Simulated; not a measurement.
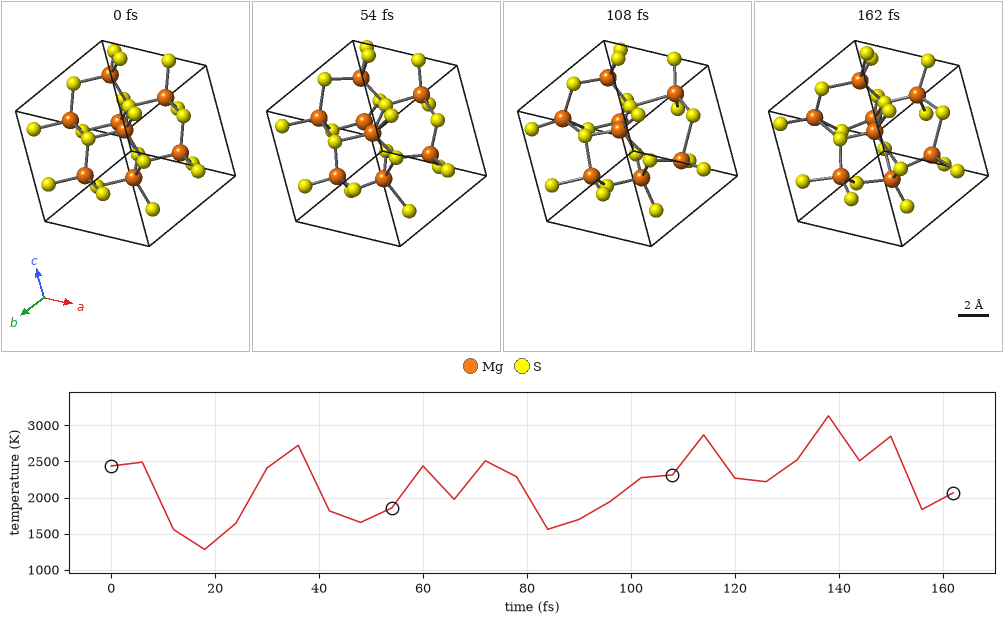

Molecular dynamics of a 16-atom cell of MgS (set up in P6_3mc), 162 fs long. Frames and the history of the run. Style: ball-and-stick. Shown: the reduced simulation cell, from a free direction. Bonds to atoms that aren't drawn are left out. Lengths and directions refer to the drawn axes.

Theory: DFT PBE, scalar-relativistic, plane waves, PAW. Settings: plane-wave cutoff 420 eV; k-point mesh 2 × 2 × 2; Fermi-Dirac smearing 0.224 eV; volume 1.1 times that of the reference cell; Langevin thermostat (NVT); set temperature 2600 K; time step 6 fs; friction 0.05 per fs.

The input:
```yaml
crystal:
  lattice:
    - [2.082430242, 3.6068749823, -6.6399293788]
    - [2.082430242, 3.6068749823, 6.6399293788]
    - [4.1648604839, -7.2137499646, 0.0]
  atoms:
    - { symbol: Mg, position: [0.0854559083, 0.5812107583, 0.6666666667] }
    - { symbol: Mg, position: [0.0854559083, 0.5812107583, 0.1666666667] }
    - { symbol: Mg, position: [0.5854559083, 0.0812107583, 0.6666666667] }
    - { symbol: Mg, position: [0.5854559083, 0.0812107583, 0.1666666667] }
    - { symbol: Mg, position: [0.6687892417, 0.6645440917, 0.3333333333] }
    - { symbol: Mg, position: [0.6687892417, 0.6645440917, 0.8333333333] }
    - { symbol: Mg, position: [0.1687892417, 0.1645440917, 0.3333333333] }
    - { symbol: Mg, position: [0.1687892417, 0.1645440917, 0.8333333333] }
    - { symbol: S, position: [0.9770445917, 0.3562887417, 0.3333333333] }
    - { symbol: S, position: [0.9770445917, 0.3562887417, 0.8333333333] }
    - { symbol: S, position: [0.4770445917, 0.8562887417, 0.3333333333] }
    - { symbol: S, position: [0.4770445917, 0.8562887417, 0.8333333333] }
    - { symbol: S, position: [0.8937112583, 0.7729554083, 0.6666666667] }
    - { symbol: S, position: [0.8937112583, 0.7729554083, 0.1666666667] }
    - { symbol: S, position: [0.3937112583, 0.2729554083, 0.6666666667] }
    - { symbol: S, position: [0.3937112583, 0.2729554083, 0.1666666667] }
basis:
  ecutwfc: 420
kpoints:
  mp_grid: { grid: [2, 2, 2], shift: [0.5, 0.5, 0.5] }
hamiltonian:
  xc: pbe
scf:
  occupations: { method: fermi_dirac, width: 0.2241 }
  lower_state_search: "off"
  convergence: { dr2_threshold: 1.0e-07 }
output:
  forces: true
  stress: true
md:
  timestep: 6.0
  n_steps: 27
  ensemble: nvt_langevin
  temperature: 2600.0
  initial_velocities: maxwell_boltzmann
  seed: 47493
  friction: 0.05
```

Launched with:
```bash
dft run input.yaml --threads 4 --pin off --max-ram 5120MiB --backend cpu --events-out ev --progress --plain --runs-dir out
```

> Describe the run.

In the second half of the run the atoms are, in the root-mean-square, this far from where they began (common drift taken out): Mg 0.56 Å, S 0.50 Å. Against the typical shortest distance between atoms in the first frame, about 2.5 Å these are large excursions, but over 162 fs one can't yet tell strong vibration from the start of diffusion. The mean temperature in the second half is 2290 K (standard deviation 442 K). The potential energy still changes at the end, so equilibrium isn't shown. The potential energy in the second half lies on average 351 meV per atom above the first frame. The mean pressure there is −0.2 GPa. The time step of 6 fs is long for the fastest vibrations here (lightest element magnesium).

The PBE dynamics run behind this (16 atoms in its input) took 2.9 min (wall time) on 4 threads of Arm Neoverse N1, with a peak memory of 0.95 GiB. The host was shared, so the time is rough. The program was a development build.
